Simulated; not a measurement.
Here is a crystal structure:

```
CELL_PARAMETERS angstrom
3.90445 0.00000 0.00000
-1.95223 3.38135 0.00000
0.00000 0.00000 13.65157
ATOMIC_POSITIONS crystal
Si 0.66667 0.33333 0.08841
Si 0.66667 0.33333 0.56094
Si 0.33333 0.66667 0.79721
Si 0.33333 0.66667 0.32468
Ge 0.66667 0.33333 0.85665
Ge 0.66667 0.33333 0.38412
Ge 0.33333 0.66667 0.62038
Ge 0.33333 0.66667 0.14785
```

**Before looking at a picture, describe the arrangement of atoms.**

Formula: SiGe. The atoms follow space group P3m1 (No. 156); the Bravais lattice is primitive hexagonal. One cell contains 4 Si, 4 Ge, 8 atoms in all. By contacts within bonding range, the coordination numbers are Si 3 to 4 (mean 3.8) and Ge 3 to 4 (mean 3.8). The contacts within bonding distance build SiGe layers parallel to (001).

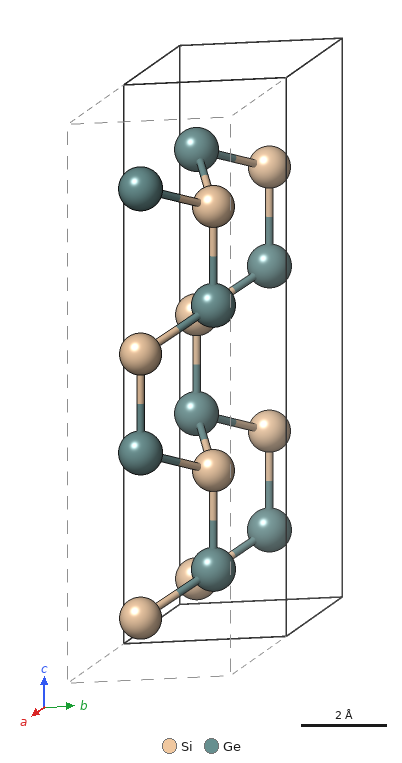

We look at a ball-and-stick model of the crystal slightly off an axis. The picture spans 2×1×1 cells, one conventional unit cell being drawn with solid lines.

The model was built from a structure listed in the Materials Project. The crystal was then opened or pressed together across a cut. A calculation with the program used it as input.

At this level of theory the cell isn't at rest (forces up to 1.3 eV/Å), so its distances can differ from those at equilibrium, the more so the softer the solid.

Cost: the r2SCAN single point behind this (8 atoms in its input) needed 26 s of wall time on 2 threads of Intel Xeon at 2.5 GHz (Skylake/Cascade Lake), with a peak memory of 0.8 GiB. Command: `dft run input.yaml --threads 2 --pin off --max-ram 5120MiB --backend cpu --events-out ev --progress --plain --runs-dir out`. The host was shared with other jobs. The program was a development build.
